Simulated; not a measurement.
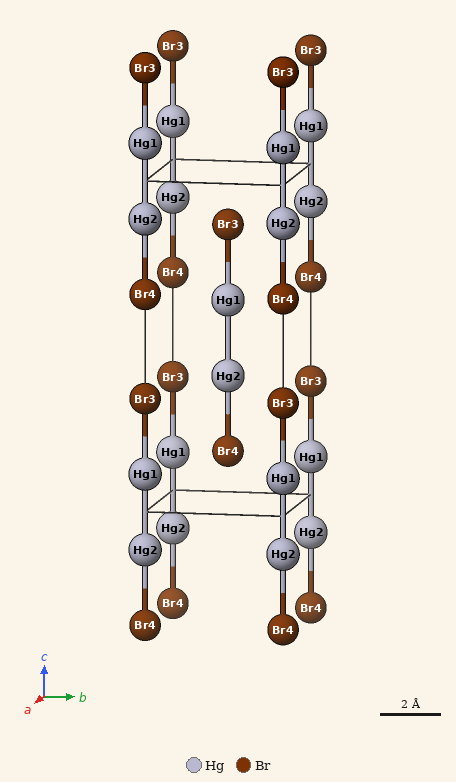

*The structure (ball-and-stick view of the cell 2 times as large as that of the calculation, set on its symmetry axes, seen slightly off an axis; atoms are numbered from 1 in the order of the input). An atom can appear more than once, as a periodic image.*

Near neighbours in the periodic cell (some may lie outside the picture): Hg has 1 Br at 2.57 Å and 1 Hg at 2.58 Å; Br has 1 Hg at 2.57 Å.

## Single-point calculation, with input and output: HgBr

The run: single-point calculation of HgBr (I4/mmm, 4 atoms in the cell). Method and program: DFT, r2SCAN, PAW with the program's default frozen-core files, scalar-relativistic; levels and slopes on a fine mesh, no spin polarisation.

The structure derives from an entry of the Crystallography Open Database. Figures and captions count atoms from 1; the log counts them from 0 in places.

### Input file
```yaml
crystal:
  lattice:
    - [-2.36803801738, 2.36803801738, 5.63820832353]
    - [2.36803801738, -2.36803801738, 5.63820832353]
    - [2.36803801738, 2.36803801738, -5.63820832353]
  atoms:
    - { symbol: Hg, position: [0.114525639485, 0.114525639485, 0.0] }
    - { symbol: Hg, position: [0.885474360515, 0.885474360515, 0.0] }
    - { symbol: Br, position: [0.342477647832, 0.342477647832, 0.0] }
    - { symbol: Br, position: [0.657522352168, 0.657522352168, 0.0] }
kpoints:
  mp_grid: { grid: [8, 8, 8] }
scf:
  occupations: { method: fixed }
hamiltonian:
  xc: r2scan
  pseudopotentials: { kind: paw }
output:
  forces: true
  stress: true
  eigenvalues: true
  eigenstates:
    nscf_kmesh: { grid: [12, 12, 12] }
    de_dk: true
    e_range: [-9, 12.47681331384]
checkpoint:
  write: ck
  write_wavefunctions: false
```

Hardware: 1 thread of Intel Xeon (Granite Rapids), 64 GiB of memory available, shared host.

Launched with:
```bash
dft run input.yaml --threads 1 --pin off --max-ram 3072MiB --backend cpu --events-out ev --progress --plain --runs-dir out
```

### Log
```
Engine: dft, x86_64-unknown-linux-gnu
Pseudopotentials: kind: paw
Pseudopotential: Hg, paw, valence charge 20, recommended cutoff 500 eV (meta_gga), Hg.paw
Pseudopotential: Br, paw, valence charge 7, recommended cutoff 500 eV (meta_gga), Br.paw
Functional definition: r2SCAN
  parameter k0 = 0.174
  parameter k1 = 0.065
  parameter a1 = 4.9479
  exchange = r2scan_x(k0 = k0, k1 = k1, a1 = a1)
  correlation = r2scan_c
Crystal: 4 atoms, lattice volume = 126.467 Å³
Basis set: ecut = 500 eV, 3173 PW (Γ), exchange–correlation on 192×192×192 points (64 copies of the dense FFT grid, shifted against one another)
Bands: 33, of which v1, the nominal top of the filled ones, is band 27 counted from 1 (26 counted from 0)
Symmetry: 16 space group operations
Space group: I4/mmm (ITA 139), of the structure as read, at distance tolerance 5.0e-5 Å
k-points: 59 of 512
Non-local potential: Hg, projectors of the file, l = 0: 3, l = 1: 2, l = 2: 2, l = 3: 1
Non-local potential: Br, projectors of the file, l = 0: 2, l = 1: 2, l = 2: 2
PAW form: soft (Blöchl's): semilocal exchange-correlation on the pseudo side does not see the compensation charge
PAW frozen core: Hg, regenerated for the run's functional (the file was generated under x = pbe(κ = 0.804, μ = 0.2195149727645171), c = pbe(β = 0.06672455060314922))
PAW frozen core: Br, regenerated for the run's functional (the file was generated under x = pbe(κ = 0.804, μ = 0.2195149727645171), c = pbe(β = 0.06672455060314922))
PAW one-centre angular grid: Hg, 590 points (default); XC on 160 Gauss nodes
PAW one-centre angular grid: Br, 302 points (default); XC on 160 Gauss nodes
Initial density: superposition of atomic densities (neutral atoms: chi_scale 0, normalization atom), corrected by the library's trained network
Initial wavefunctions: pseudopotential atomic-orbital guess
Functional: x = r2scan, c = r2scan; τ floored in thin density (d = 2e-4 eV/Å³)
SCF iter   1: F=—  HF=-33243.423579 eV  |F-HF|=—  |Δ(HF+E_count)|=         —  Δρ=6.19e-3  dr2=3.67e-2  dr2_τ=3.87e-2  ethr=1.77e-3  ⟨swp⟩=5.0  Hψ=6919  notcnv=0  defer=219
preconditioner: auto → Resta (q_TF=auto, 2.368 Å⁻¹)  ε∞=4.2  [insulator: Δε(μ)=2.544 eV  Ē_g=11.294 eV  n_scr=32 (ndim 8)  ℏωp=20.4 eV  f_vac=0.100  ε∞_Penn≈4.2]
SCF iter   2: F=—  HF=-33243.428658 eV  |F-HF|=—  |Δ(HF+E_count)|=   5.08e-3  Δρ=2.91e-3  dr2=6.37e-3  dr2_τ=1.35e-3  ethr=6.80e-5  ⟨swp⟩=2.9  Hψ=3743  notcnv=0  defer=232
SCF iter   3: F=—  HF=-33243.429117 eV  |F-HF|=—  |Δ(HF+E_count)|=   4.59e-4  Δρ=7.33e-4  dr2=5.48e-4  dr2_τ=3.45e-5  ethr=1.18e-5  ⟨swp⟩=3.0  Hψ=3092  notcnv=0  defer=232
SCF iter   4: F=—  HF=-33243.429231 eV  |F-HF|=—  |Δ(HF+E_count)|=   1.14e-4  Δρ=1.30e-4  dr2=1.69e-5  dr2_τ=3.14e-6  ethr=1.01e-6  ⟨swp⟩=2.4  Hψ=2753  notcnv=0  defer=232
SCF iter   5: F=—  HF=-33243.429233 eV  |F-HF|=—  |Δ(HF+E_count)|=   2.02e-6  Δρ=3.12e-5  dr2=1.20e-6  dr2_τ=1.36e-7  ethr=3.13e-8  ⟨swp⟩=2.0  Hψ=2786  notcnv=0  defer=154
SCF iter   6: F=—  HF=-33243.429327 eV  |F-HF|=—  |Δ(HF+E_count)|=   9.38e-5  Δρ=5.09e-6  dr2=4.65e-8  dr2_τ=2.20e-9  ethr=2.23e-9  ⟨swp⟩=2.0  Hψ=2970  notcnv=0  defer=103
SCF iter   7: F=—  HF=-33243.429327 eV  |F-HF|=—  |Δ(HF+E_count)|=   4.28e-8  Δρ=1.14e-6  dr2=1.86e-9  dr2_τ=1.22e-10  ethr=8.61e-11  ⟨swp⟩=2.0  Hψ=2970  notcnv=0  defer=103
SCF iter   8: F=—  HF=-33243.429327 eV  |F-HF|=—  |Δ(HF+E_count)|=   1.61e-9  Δρ=2.94e-7  dr2=1.06e-10  dr2_τ=2.27e-11  ethr=3.45e-12  ⟨swp⟩=2.0  Hψ=2970  notcnv=0  defer=103
SCF iter   9: F=-33243.429327 eV  HF=-33243.429327 eV  |F-HF|=7.28e-12  |Δ(HF+E_count)|=  3.64e-11  Δρ=7.78e-8  dr2=9.83e-12  dr2_τ=1.49e-12  ethr=1.00e-12  ⟨swp⟩=13.8  Hψ=13117  notcnv=0
SCF 1 converged in 9 iterations: F = -33243.429327 eV  dr2 = 9.83e-12
  greatest PAW one-centre occupation: 1.001 electrons in one spin orbital (limit 2), on the Hg atom at site 1 (counted from 0), in its partial waves of l = 0
NSCF: frozen V_eff on 163 k-points
SCF converged after 9 iterations
Free energy (F): -33243.429327 eV
Harris-Foulkes:  -33243.429327 eV  (|F-HF|=7.28e-12)
Internal energy: -33243.429327 eV  (E = F + TS)
E sigma→0 (E₀):  -33243.429327 eV
Fermi energy:    4.937404 eV
--- Per-component energies (eV) ---
  E_band       = -1147.852310
  E_kinetic    = 1473.832528
  E_local      = -7761.142078  (includes V_loc(G=0)·N_el)
  E_nonlocal   = 289.563846
  E_hartree    = 3274.078853
  E_xc         = -915.595021
  E_vxc        = -805.514765  (∫ρ·V_xc dr)
  E_paw        = -24484.602139  (= ΣΔE_a)
  E_vpaw       = -944.340799  (= ΣTr[D̂ρ^β])
  E_aug_tail   = 0.000754  (compensation charges beyond the density's cutoff)
  E_vtau       = 51.590436  (kinetic-family band-sum trace: ∫τ·v_τ [+ j·A + Jᵃ·Aᵃ] dr)
  E_ewald      = -5118.951828
  E_core_change = -0.614243  (= ΣΔE_core)
  E_smearing   = -0.000000  (= −TS)
  E_closure    = -0.000000  (closes the sum)
  Σ components = -33243.429327   (vs F -33243.429327, Δ=0.00e0)
--- Forces (eV/Å), atoms counted from 1 ---
  atom   1  Hg     0.00000000    -0.00000000    -0.00029558
  atom   2  Hg    -0.00000000    -0.00000000     0.00029558
  atom   3  Br    -0.00000000    -0.00000000     0.00000942
  atom   4  Br    -0.00000000    -0.00000000    -0.00000942
  max |Σ_I F_I| component: 9.83e-17 eV/Å
--- Stress (GPa, compression-positive) ---
        0.007366      -0.000000       0.000000
       -0.000000       0.007366      -0.000000
        0.000000      -0.000000       0.008994
  P = ⅓ Tr σ = 0.0079 GPa (0.079 kbar)
--- Band table (eV; the first three rows and the last of 59) ---
  k-point 0: bands = ["-110.6326", "-110.6245", "-58.6526", "-58.4951", "-58.4341", "-58.4341", "-58.4200", "-58.4200", "-9.4684", "-8.9376", "-2.1337", "-1.0220", "-1.0220", "-0.4257", "-0.3955", "-0.2591", "-0.1678", "-0.1182", "-0.1182", "0.1739", "2.0874", "2.2999", "2.4070", "3.3952", "3.3952", "3.9032", "3.9032", "8.4874", "11.2092", "11.2092", "12.3777", "12.5572", "13.5364"]
  k-point 1: bands = ["-110.6326", "-110.6245", "-58.6526", "-58.4951", "-58.4341", "-58.4341", "-58.4200", "-58.4200", "-9.4316", "-8.9542", "-2.1285", "-1.0492", "-1.0251", "-0.4232", "-0.4137", "-0.2601", "-0.2379", "-0.1190", "-0.0477", "0.1398", "1.7664", "2.1193", "2.4884", "3.3105", "3.8517", "3.8631", "4.3463", "8.5733", "10.1853", "10.7622", "12.6511", "12.8866", "13.5984"]
  k-point 2: bands = ["-110.6326", "-110.6245", "-58.6526", "-58.4951", "-58.4342", "-58.4341", "-58.4200", "-58.4200", "-9.3447", "-8.9978", "-2.1183", "-1.1099", "-1.0319", "-0.4501", "-0.3815", "-0.2775", "-0.2553", "-0.1248", "0.0262", "0.0879", "1.4414", "2.0492", "2.7301", "3.1071", "3.7449", "4.3640", "4.3978", "8.7507", "9.9394", "10.2500", "12.0936", "12.5988", "12.9793"]
  k-point 58: bands = ["-110.6326", "-110.6245", "-58.6525", "-58.4952", "-58.4342", "-58.4342", "-58.4199", "-58.4199", "-9.3007", "-9.1037", "-2.1154", "-1.1161", "-1.1161", "-0.4676", "-0.3552", "-0.2825", "-0.2162", "-0.2096", "0.0939", "0.0939", "1.1722", "2.6961", "2.9565", "2.9565", "4.1396", "4.1396", "4.3963", "7.8520", "11.1000", "11.9716", "12.5576", "12.5576", "14.1124"]
--- Fermi surface from the table of eigenstates not read: on its mesh, or on one of the eight of every second point, the electrons fill whole bands (an insulator's do; a metal wants a denser output.eigenstates.nscf_kmesh) ---
```

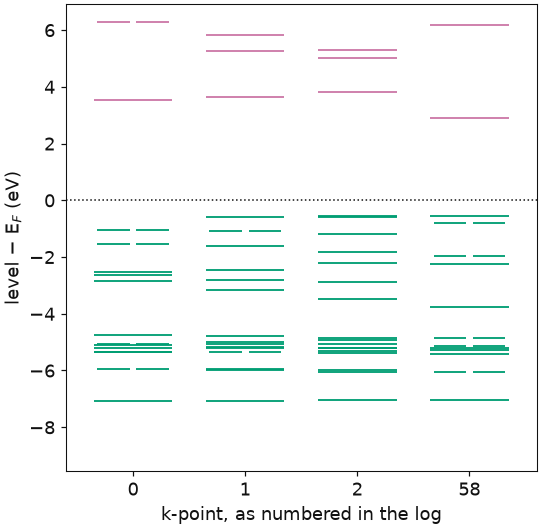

*Kohn–Sham levels near the Fermi level (dotted) at the few k-points that the log prints; levels within 0.02 eV of each other stand side by side.*

Among these points the highest filled and lowest empty levels are 3.45 eV apart; the gap on the full mesh, 2.57 eV, has an edge at a point that isn't printed.

### Summary

- outcome: converged
- space group (tolerance 0.01 Å): I4/mmm (139)
- electrons treated: 54
- free energy: −33243.4293 eV
- Fermi energy: 4.937 eV
- gap on the k-point mesh: 2.57 eV
- pressure: 0.01 GPa
- largest force (length of the vector): under 0.001 eV/Å
- wall time: 35 s
- peak memory: 1.1 GiB

Spin–orbit coupling is left out, which matters for Hg.
